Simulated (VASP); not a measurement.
System: cubic perovskite-type SrCoO₃, space group Pm-3m (No. 221), 5 atoms in the cell.

```cif
data_structure
_symmetry_space_group_name_H-M 'P 1'
_symmetry_Int_Tables_number 1
_cell_length_a 3.8484
_cell_length_b 3.8484
_cell_length_c 3.8484
_cell_angle_alpha 90.000
_cell_angle_beta 90.000
_cell_angle_gamma 90.000
_cell_volume 57.00
loop_
_atom_site_label
_atom_site_type_symbol
_atom_site_fract_x
_atom_site_fract_y
_atom_site_fract_z
_atom_site_occupancy
Sr1 Sr 0.00000 0.00000 0.00000 1
Co1 Co 0.50000 0.50000 0.50000 1
O1 O 0.50000 0.50000 0.00000 1
O2 O 0.00000 0.50000 0.50000 1
O3 O 0.50000 0.00000 0.50000 1
```

Method: PBE, Co d U = 3.32 eV, VASP PAW PBE potentials, release 64 (Sr_sv, Co, O), collinear spin, ferromagnetic start, no spin-orbit coupling, 10×10×10 k mesh, 520 eV cutoff, Methfessel-Paxton smearing of 0.1 eV (VASP 6.6.1).

Predict the main features of the density of states.

It is a metal. The density of states at the Fermi level is about 3.5 per eV and cell (mean within 0.25 eV), or 0.7 per atom. At the Fermi level spin up gives about 0.59 and spin down about 2.9 states per eV, a polarisation (up − down)/(up + down) of about −0.7. The two spin channels differ: the cell has a net moment of 3.3 μB, with spin up in the majority.

The run ends ferromagnetic, with 3.27 μB a cell. A cell with one magnetic atom can't hold antiferromagnetic order, which such compounds often take. The cell was derived from a database entry in an earlier step, so it needn't be the measured one.

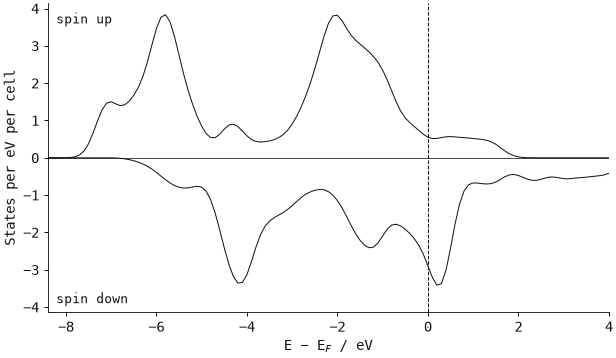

Density of states. Energies are counted from the Fermi level. Spin-down states are drawn negative. The DOS curve is built from the levels of the k mesh with Gaussians 0.55 eV wide, which also blur the band edges; ripples of that width can come from the mesh.

The PBE+U band structure behind this (5 atoms in its input) took 2.4 min (wall time) on 2 MPI ranks of Intel Xeon 6975P-C (Granite Rapids). The command was `mpirun -np 2 vasp_std > vasp.out`. The host was shared, so the time is rough.
